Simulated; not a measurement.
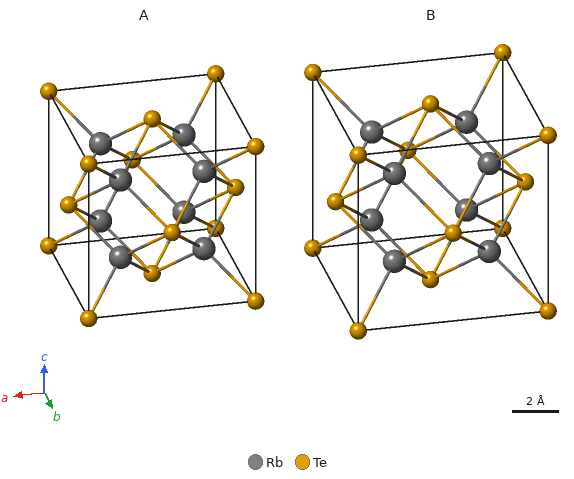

Two geometries of solid Rb2Te (a generated structure, set up in Fm-3m) (coarse preliminary run), drawn at one scale. One is the start of a relaxation, the other its converged end. A ball-and-stick model of the conventional cell (4 times the calculation's cell), seen from a free direction. Lengths and directions refer to the drawn axes.

The calculation used DFT PBE, scalar-relativistic, plane waves, PAW. Settings: plane-wave cutoff 420 eV; k-point mesh 6 × 6 × 6; occupations gaussian; smearing width 0.1 eV; no spin polarisation; cell and atoms relaxed; force threshold 0.05 eV/Å; at most 60 steps.

Q: Which one is relaxed?

A: Structure B is the relaxed one. Case: O → Te on all its sites, cell and atoms relaxed. Over 4 accepted moves (6 points after the start) the energy falls by 1.227 eV per cell of the calculation. All forces vanish by symmetry, so only the cell relaxes. The pressure goes from 10.83 to 0.11 GPa. The SCF was repeated twice at an unchanged geometry on a basis and grid sized afresh for the cell, which shifted the energy by 8.6 meV per cell of the calculation at most. The atoms keep their places relative to the cell (all moves are under 0.005 Å). The volume changes by +47.0 %, with a = b = c 7.542 → 8.575 Å (+13.7 %). Near-neighbour distances that change, for instance: Rb–Te 3.266 → 3.713 Å. The space group stays Fm-3m (No. 225).

Cost: the PBE cell relaxation behind this (3 atoms in its input) needed 38 s of wall time on one thread (processor not recorded). The program was a development build.
